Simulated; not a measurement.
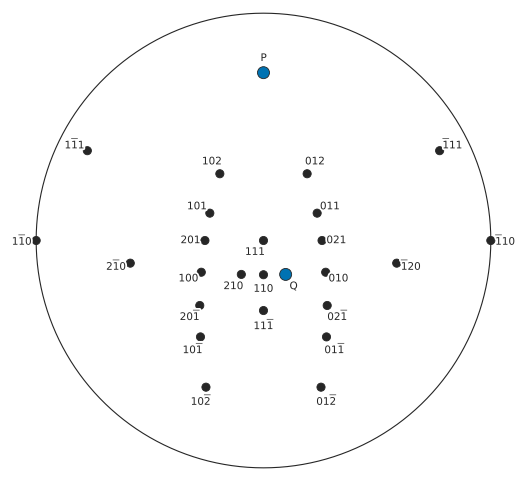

Crystal: AgNO3, the end point of a relaxation with DFT PBE+D3(BJ), scalar-relativistic, plane waves, PAW. Stereographic projection of plane normals (upper hemisphere) centred on (1 1 1). Symmetry computed with spglib at a tolerance of 0.002 Å; standard conventional cell.

a = 5.154 Å, b = 5.154 Å, c = 8.366 Å, α = 90.00°, β = 90.00°, γ = 120.00°.

### Index the poles marked P, Q.

P is (0 0 1), in four indices (0 0 0 1), 72.9° from the centre; Q is (1 2 0), in four indices (1 2 −3 0), 20.2° from the centre.

### What is the angle between the normals of (1 −1 0) and (0 1 1), and what are their d_hkl = 1/|g|?

116.2°; d = 4.464 Å and 3.938 Å.

Cost: the PBE+D3(BJ) cell relaxation behind this (5 atoms in its input) took 15 s on one thread of AMD EPYC 9R45 (Zen 5), with a peak memory of 0.45 GiB. The host was shared, so the time is rough. The program was a development build.
